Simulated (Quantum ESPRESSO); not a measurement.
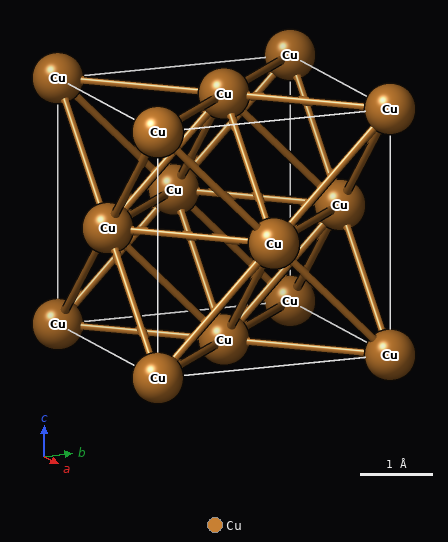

Figure 1. The input geometry (ball-and-stick view of the cell 4 times as large as that of the calculation, set on its symmetry axes, seen slightly off an axis). An atom can appear more than once, as a periodic image. Near neighbours in the periodic cell (some may lie outside the picture): Cu has 12 Cu at 2.50 Å.

## Single-point calculation of Cu (part 1 of 2)

Cu (Fm-3m, 1 atom in the cell), computed with Kohn-Sham DFT of a periodic cell, PBE, JTH 2.0 PBE, no spin polarisation (Quantum ESPRESSO 7.5).

The structure derives from an entry of the Crystallography Open Database. The volume is scaled by 0.94.

Log
```
This program is part of the open-source Quantum ESPRESSO suite
     for quantum simulation of materials; please cite
         "P. Giannozzi et al., J. Phys.:Condens. Matter 21 395502 (2009);
         "P. Giannozzi et al., J. Phys.:Condens. Matter 29 465901 (2017);
         "P. Giannozzi et al., J. Chem. Phys. 152 154105 (2020);
          URL
     in publications or presentations arising from this work. More details at

     file Cu.GGA_PBE-JTH.UPF: wavefunction(s)  3S 3P 0P 3D 0D renormalized
     Message from routine setup:
     using ibrav=0 with symmetry is DISCOURAGED, use correct ibrav instead

     G-vector sticks info
     --------------------
     sticks:   dense  smooth     PW     G-vecs:    dense   smooth      PW
     Sum         337     223     85                 4015     2133     531

     Using Slab Decomposition

     bravais-lattice index     =            0
     lattice parameter (alat)  =       4.7319  a.u.
     unit-cell volume          =      74.9186 (a.u.)^3
     number of atoms/cell      =            1
     number of atomic types    =            1
     number of electrons       =        19.00
     number of Kohn-Sham states=           16
     kinetic-energy cutoff     =      36.0000  Ry
     charge density cutoff     =     216.0000  Ry
     scf convergence threshold =      2.0E-10
     mixing beta               =       0.5000
     number of iterations used =            8  plain     mixing
     Exchange-correlation= SLA PW PBX PBC
                           (   1   4   3   4   0   0   0)

     celldm(1)=   4.731892  celldm(2)=   0.000000  celldm(3)=   0.000000
     celldm(4)=   0.000000  celldm(5)=   0.000000  celldm(6)=   0.000000

     crystal axes: (cart. coord. in units of alat)
               a(1) = (   0.000000   0.707107   0.707107 )
               a(2) = (   0.707107   0.000000   0.707107 )
               a(3) = (   0.707107   0.707107   0.000000 )

     reciprocal axes: (cart. coord. in units 2 pi/alat)
               b(1) = ( -0.707107  0.707107  0.707107 )
               b(2) = (  0.707107 -0.707107  0.707107 )
               b(3) = (  0.707107  0.707107 -0.707107 )

     PseudoPot. # 1 for Cu read from file:
     Cu.GGA_PBE-JTH.UPF
     Pseudo is Projector augmented-wave + core cor, Zval = 19.0
     Generated using ATOMPAW code
     Shape of augmentation charge: SINC**2
     Using radial grid of 1047 points,  6 beta functions with:
                l(1) =   0
                l(2) =   0
                l(3) =   1
                l(4) =   1
                l(5) =   2
                l(6) =   2
     Q(r) pseudized with 0 coefficients

     atomic species   valence    mass     pseudopotential
     Cu               19.00    63.54600     Cu( 1.00)

     48 Sym. Ops., with inversion, found

   Cartesian axes

     site n.     atom                  positions (alat units)
         1        Cu     tau(   1) = (   0.0000000   0.0000000   0.0000000  )

     number of k points=    84  Fermi-Dirac smearing, width (Ry)=  0.0037
                       cart. coord. in units 2pi/alat
        k(    1) = (   0.0000000   0.0000000   0.0000000), wk =   0.0009103
        k(    2) = (   0.0543928   0.0543928  -0.0543928), wk =   0.0072827
        k(    3) = (   0.1087857   0.1087857  -0.1087857), wk =   0.0072827
        k(    4) = (   0.1631785   0.1631785  -0.1631785), wk =   0.0072827
        k(    5) = (   0.2175713   0.2175713  -0.2175713), wk =   0.0072827
        k(    6) = (   0.2719641   0.2719641  -0.2719641), wk =   0.0072827
        k(    7) = (   0.3263570   0.3263570  -0.3263570), wk =   0.0072827
        k(    8) = (   0.1087857  -0.0000000   0.0000000), wk =   0.0054620
        k(    9) = (   0.1631785   0.0543928  -0.0543928), wk =   0.0218480
        k(   10) = (   0.2175713   0.1087857  -0.1087857), wk =   0.0218480
        k(   11) = (   0.2719641   0.1631785  -0.1631785), wk =   0.0218480
        k(   12) = (   0.3263570   0.2175713  -0.2175713), wk =   0.0218480
        k(   13) = (   0.3807498   0.2719641  -0.2719641), wk =   0.0218480
        k(   14) = (  -0.2719641  -0.3807498   0.3807498), wk =   0.0218480
        k(   15) = (  -0.2175713  -0.3263570   0.3263570), wk =   0.0218480
        k(   16) = (  -0.1631785  -0.2719641   0.2719641), wk =   0.0218480
        k(   17) = (  -0.1087857  -0.2175713   0.2175713), wk =   0.0218480
        k(   18) = (  -0.0543928  -0.1631785   0.1631785), wk =   0.0218480
        k(   19) = (   0.0000000  -0.1087857   0.1087857), wk =   0.0109240
        k(   20) = (   0.2175713  -0.0000000   0.0000000), wk =   0.0054620
        k(   21) = (   0.2719641   0.0543928  -0.0543928), wk =   0.0218480
        k(   22) = (   0.3263570   0.1087857  -0.1087857), wk =   0.0218480
        k(   23) = (   0.3807498   0.1631785  -0.1631785), wk =   0.0218480
        k(   24) = (   0.4351426   0.2175713  -0.2175713), wk =   0.0218480
        k(   25) = (  -0.2175713  -0.4351426   0.4351426), wk =   0.0218480
        k(   26) = (  -0.1631785  -0.3807498   0.3807498), wk =   0.0218480
        k(   27) = (  -0.1087857  -0.3263570   0.3263570), wk =   0.0218480
        k(   28) = (  -0.0543928  -0.2719641   0.2719641), wk =   0.0218480
        k(   29) = (   0.0000000  -0.2175713   0.2175713), wk =   0.0109240
        k(   30) = (   0.3263570  -0.0000000   0.0000000), wk =   0.0054620
        k(   31) = (   0.3807498   0.0543928  -0.0543928), wk =   0.0218480
        k(   32) = (   0.4351426   0.1087857  -0.1087857), wk =   0.0218480
        k(   33) = (   0.4895355   0.1631785  -0.1631785), wk =   0.0218480
        k(   34) = (  -0.1631785  -0.4895355   0.4895355), wk =   0.0218480
        k(   35) = (  -0.1087857  -0.4351426   0.4351426), wk =   0.0218480
        k(   36) = (  -0.0543928  -0.3807498   0.3807498), wk =   0.0218480
        k(   37) = (   0.0000000  -0.3263570   0.3263570), wk =   0.0109240
        k(   38) = (   0.4351426  -0.0000000   0.0000000), wk =   0.0054620
        k(   39) = (   0.4895355   0.0543928  -0.0543928), wk =   0.0218480
        k(   40) = (   0.5439283   0.1087857  -0.1087857), wk =   0.0218480
        k(   41) = (  -0.1087857  -0.5439283   0.5439283), wk =   0.0218480
        k(   42) = (  -0.0543928  -0.4895355   0.4895355), wk =   0.0218480
        k(   43) = (   0.0000000  -0.4351426   0.4351426), wk =   0.0109240
        k(   44) = (   0.5439283  -0.0000000   0.0000000), wk =   0.0054620
        k(   45) = (   0.5983211   0.0543928  -0.0543928), wk =   0.0218480
        k(   46) = (  -0.0543928  -0.5983211   0.5983211), wk =   0.0218480
        k(   47) = (   0.0000000  -0.5439283   0.5439283), wk =   0.0109240
        k(   48) = (   0.6527140  -0.0000000   0.0000000), wk =   0.0054620
        k(   49) = (   0.0000000  -0.6527140   0.6527140), wk =   0.0109240
        k(   50) = (   0.2175713   0.1087857   0.0000000), wk =   0.0218480
        k(   51) = (   0.2719641   0.1631785  -0.0543928), wk =   0.0436959
        k(   52) = (   0.3263570   0.2175713  -0.1087857), wk =   0.0436959
        k(   53) = (   0.3807498   0.2719641  -0.1631785), wk =   0.0436959
        k(   54) = (  -0.2719641  -0.3807498   0.4895355), wk =   0.0436959
        k(   55) = (   0.3263570   0.1087857   0.0000000), wk =   0.0218480
        k(   56) = (   0.3807498   0.1631785  -0.0543928), wk =   0.0436959
        k(   57) = (   0.4351426   0.2175713  -0.1087857), wk =   0.0436959
        k(   58) = (  -0.2175713  -0.4351426   0.5439283), wk =   0.0436959
        k(   59) = (  -0.1631785  -0.3807498   0.4895355), wk =   0.0436959
        k(   60) = (  -0.1087857  -0.3263570   0.4351426), wk =   0.0436959
        k(   61) = (  -0.0543928  -0.2719641   0.3807498), wk =   0.0436959
        k(   62) = (   0.0000000  -0.2175713   0.3263570), wk =   0.0218480
        k(   63) = (   0.4351426   0.1087857   0.0000000), wk =   0.0218480
        k(   64) = (   0.4895355   0.1631785  -0.0543928), wk =   0.0436959
        k(   65) = (  -0.1631785  -0.4895355   0.5983211), wk =   0.0436959
        k(   66) = (  -0.1087857  -0.4351426   0.5439283), wk =   0.0436959
        k(   67) = (  -0.0543928  -0.3807498   0.4895355), wk =   0.0436959
        k(   68) = (   0.0000000  -0.3263570   0.4351426), wk =   0.0218480
        k(   69) = (   0.5439283   0.1087857   0.0000000), wk =   0.0218480
        k(   70) = (  -0.1087857  -0.5439283   0.6527140), wk =   0.0436959
        k(   71) = (  -0.0543928  -0.4895355   0.5983211), wk =   0.0436959
        k(   72) = (   0.0000000  -0.4351426   0.5439283), wk =   0.0218480
        k(   73) = (  -0.0543928  -0.5983211   0.7071068), wk =   0.0218480
        k(   74) = (   0.0000000  -0.5439283   0.6527140), wk =   0.0218480
        k(   75) = (   0.4351426   0.2175713   0.0000000), wk =   0.0218480
        k(   76) = (  -0.2175713  -0.4351426   0.6527140), wk =   0.0436959
        k(   77) = (  -0.1631785  -0.3807498   0.5983211), wk =   0.0436959
        k(   78) = (  -0.1631785  -0.4895355   0.7071068), wk =   0.0218480
        k(   79) = (  -0.1087857  -0.4351426   0.6527140), wk =   0.0436959
        k(   80) = (  -0.0543928  -0.3807498   0.5983211), wk =   0.0436959
        k(   81) = (   0.0000000  -0.3263570   0.5439283), wk =   0.0218480
        k(   82) = (  -0.0543928  -0.4895355   0.7071068), wk =   0.0218480
        k(   83) = (   0.0000000  -0.4351426   0.6527140), wk =   0.0218480
        k(   84) = (  -0.0543928  -0.3807498   0.7071068), wk =   0.0218480

     Dense  grid:     4015 G-vectors     FFT dimensions: (  24,  24,  24)

     Smooth grid:     2133 G-vectors     FFT dimensions: (  20,  20,  20)

     Check: negative core charge=   -0.000011

     Initial potential from superposition of free atoms

     starting charge      18.9997, renormalised to      19.0000
     Starting wfcs are   18 randomized atomic wfcs

     Self-consistent Calculation

     iteration #  1     ecut=    36.00 Ry     beta= 0.50
     Davidson diagonalization with overlap
     ethr =  1.00E-02,  avg # of iterations =  6.0

     total energy              =    -486.65698460 Ry
     estimated scf accuracy    <       0.28669285 Ry

     iteration #  2     ecut=    36.00 Ry     beta= 0.50
     Davidson diagonalization with overlap
     ethr =  1.51E-03,  avg # of iterations =  2.0

     total energy              =    -486.77507975 Ry
     estimated scf accuracy    <       0.27284305 Ry

     iteration #  3     ecut=    36.00 Ry     beta= 0.50
     Davidson diagonalization with overlap
     ethr =  1.44E-03,  avg # of iterations =  2.0

     total energy              =    -486.87186217 Ry
     estimated scf accuracy    <       0.00075260 Ry

     iteration #  4     ecut=    36.00 Ry     beta= 0.50
     Davidson diagonalization with overlap
     ethr =  3.96E-06,  avg # of iterations =  5.3

     total energy              =    -486.87176840 Ry
     estimated scf accuracy    <       0.00026176 Ry

     iteration #  5     ecut=    36.00 Ry     beta= 0.50
     Davidson diagonalization with overlap
     ethr =  1.38E-06,  avg # of iterations =  2.0

     total energy              =    -486.87184861 Ry
     estimated scf accuracy    <       0.00000321 Ry

     iteration #  6     ecut=    36.00 Ry     beta= 0.50
     Davidson diagonalization with overlap
     ethr =  1.69E-08,  avg # of iterations =  2.1

     total energy              =    -486.87184985 Ry
     estimated scf accuracy    <       0.00000005 Ry

     iteration #  7     ecut=    36.00 Ry     beta= 0.50
     Davidson diagonalization with overlap
     ethr =  2.43E-10,  avg # of iterations =  3.0

     total energy              =    -486.87184990 Ry
     estimated scf accuracy    <          9.3E-09 Ry

     iteration #  8     ecut=    36.00 Ry     beta= 0.50
     Davidson diagonalization with overlap
     ethr =  4.90E-11,  avg # of iterations =  1.2

     total energy              =    -486.87184990 Ry
     estimated scf accuracy    <          8.0E-10 Ry

     iteration #  9     ecut=    36.00 Ry     beta= 0.50
     Davidson diagonalization with overlap
     ethr =  4.23E-12,  avg # of iterations =  2.0

     End of self-consistent calculation

          k = 0.0000 0.0000 0.0000 (   283 PWs)   bands (ev):

   -91.3068 -48.6010 -48.6010 -48.6010  11.6146  18.2686  18.2686  18.2686
    19.1774  19.1774  44.8270  47.8360  47.8360  47.8360  50.1970  50.1970

          k = 0.0544 0.0544-0.0544 (   277 PWs)   bands (ev):

   -91.3057 -48.6073 -48.6015 -48.6015  11.8393  18.2185  18.3128  18.3128
    19.1617  19.1617  43.4118  45.9223  47.1577  47.1577  51.1880  51.1880

          k = 0.1088 0.1088-0.1088 (   274 PWs)   bands (ev):

   -91.3027 -48.6297 -48.6036 -48.6036  12.4974  18.0935  18.4079  18.4079
    19.1464  19.1464  39.4817  45.3747  46.1915  46.1915  52.1561  52.6696

          k = 0.1632 0.1632-0.1632 (   277 PWs)   bands (ev):

   -91.2986 -48.6611 -48.6083 -48.6083  13.5250  17.9834  18.4479  18.4479
    19.2267  19.2267  35.4369  44.8413  45.4401  45.4401  51.5763  51.5763

          k = 0.2176 0.2176-0.2176 (   286 PWs)   bands (ev):

   -91.2942 -48.6929 -48.6153 -48.6153  14.7359  18.0841  18.3847  18.3847
    19.4294  19.4294  31.6731  44.1722  44.9518  44.9518  49.7288  49.7288

          k = 0.2720 0.2720-0.2720 (   275 PWs)   bands (ev):

   -91.2905 -48.7167 -48.6182 -48.6182  15.6654  18.2947  18.2947  18.7892
    19.6530  19.6530  28.3624  43.5801  44.7113  44.7113  48.3028  48.3028

          k = 0.3264 0.3264-0.3264 (   269 PWs)   bands (ev):

   -91.2884 -48.7302 -48.6199 -48.6199  16.0087  18.2364  18.2364  19.7918
    19.7918  19.9865  25.9716  43.2423  44.6461  44.6461  47.5096  47.5096

          k = 0.1088-0.0000 0.0000 (   279 PWs)   bands (ev):

   -91.3054 -48.6069 -48.6038 -48.6038  11.9139  18.1748  18.3436  18.3436
    19.0946  19.2115  43.9436  45.5213  45.5213  46.6289  51.7316  52.6555

          k = 0.1632 0.0544-0.0544 (   281 PWs)   bands (ev):

   -91.3030 -48.6247 -48.6074 -48.6053  12.4268  18.0561  18.4358  18.4397
    19.0174  19.2432  40.9915  44.1918  44.3633  47.4515  50.7734  52.5588

          k = 0.2176 0.1088-0.1088 (   285 PWs)   bands (ev):

   -91.2993 -48.6528 -48.6127 -48.6094  13.3337  17.9210  18.4769  18.5119
    19.0596  19.3220  36.9147  43.2197  43.7525  48.0567  49.3008  52.4557

          k = 0.2720 0.1632-0.1632 (   277 PWs)   bands (ev):

   -91.2949 -48.6813 -48.6170 -48.6138  14.5036  17.8916  18.3812  18.4886
    19.3345  19.4959  33.0388  42.6282  43.1801  46.1747  49.7347  52.6510

          k = 0.3264 0.2176-0.2176 (   272 PWs)   bands (ev):

   -91.2910 -48.7074 -48.6207 -48.6185  15.5699  18.1884  18.2828  18.4063
    19.6915  19.7944  29.5383  42.4457  42.6077  44.6006  49.6058  51.0350

          k = 0.3807 0.2720-0.2720 (   272 PWs)   bands (ev):

   -91.2884 -48.7253 -48.6240 -48.6220  16.0732  18.1600  18.3300  18.8794
    19.8077  20.5916  26.6965  41.9268  42.7134  43.7507  49.5090  49.7585

          k =-0.2720-0.3807 0.3807 (   269 PWs)   bands (ev):

   -91.2877 -48.7295 -48.6256 -48.6213  16.1604  18.1463  18.3008  19.1224
    19.7854  21.1261  25.6693  41.2304  43.4635  43.6645  48.8623  49.6409

          k =-0.2176-0.3264 0.3264 (   274 PWs)   bands (ev):

   -91.2891 -48.7207 -48.6260 -48.6190  15.9719  18.2035  18.3327  18.7253
    19.6214  20.3769  27.5373  40.7941  44.1289  44.6990  48.3455  49.9419

          k =-0.1632-0.2720 0.2720 (   274 PWs)   bands (ev):

   -91.2922 -48.6993 -48.6224 -48.6144  15.2657  18.0828  18.3099  18.4174
    19.3661  19.8451  30.6569  40.7222  45.0133  46.3601  48.2255  50.1804

          k =-0.1088-0.2176 0.2176 (   280 PWs)   bands (ev):

   -91.2964 -48.6719 -48.6190 -48.6087  14.1012  17.9014  18.4167  18.5072
    19.1121  19.5165  34.3001  41.0135  46.1467  47.9117  48.9548  50.0948

          k =-0.0544-0.1632 0.1632 (   282 PWs)   bands (ev):

   -91.3007 -48.6432 -48.6129 -48.6043  12.9929  17.9866  18.4528  18.4924
    19.0103  19.3024  38.2608  41.6572  47.0248  48.5409  50.0073  51.0198

          k = 0.0000-0.1088 0.1088 (   279 PWs)   bands (ev):

   -91.3040 -48.6190 -48.6071 -48.6011  12.2086  18.1271  18.3779  18.3900
    19.0767  19.2082  41.9721  43.0511  46.9088  48.6641  50.5092  50.7368

          k = 0.2176-0.0000 0.0000 (   283 PWs)   bands (ev):

   -91.3014 -48.6301 -48.6117 -48.6117  12.7853  17.9182  18.5602  18.5602
    18.8762  19.3078  42.5171  42.5762  42.5762  44.4384  49.1547  55.0824

          k = 0.2720 0.0544-0.0544 (   287 PWs)   bands (ev):

   -91.2983 -48.6501 -48.6181 -48.6166  13.5401  17.7560  18.5712  18.6844
    18.9295  19.3873  38.6792  41.3647  42.6207  44.5252  47.6835  55.0542

          k = 0.3264 0.1088-0.1088 (   282 PWs)   bands (ev):

   -91.2944 -48.6746 -48.6227 -48.6222  14.5927  17.6381  18.3784  18.7135
    19.3373  19.5427  34.7363  40.5871  41.7269  43.6998  49.3035  54.2452

          k = 0.3807 0.1632-0.1632 (   276 PWs)   bands (ev):

   -91.2905 -48.6984 -48.6283 -48.6261  15.6745  17.6765  18.2069  18.6533
    19.7249  20.0183  31.0828  40.2785  40.3832  42.9577  52.2055  53.5251

          k = 0.4351 0.2176-0.2176 (   271 PWs)   bands (ev):

   -91.2877 -48.7159 -48.6343 -48.6273  16.3136  17.8506  18.2630  18.5697
    19.8283  21.1429  27.8955  38.9970  40.4769  42.7305  52.8226  52.8377
```

Cost: the PBE single point behind this took 6.1 s on one thread of Intel Xeon at 2.8 GHz (Skylake/Cascade Lake). Command: `OMP_NUM_THREADS=1 pw.x -in pw.in > pw.out`. The host was shared with other jobs.
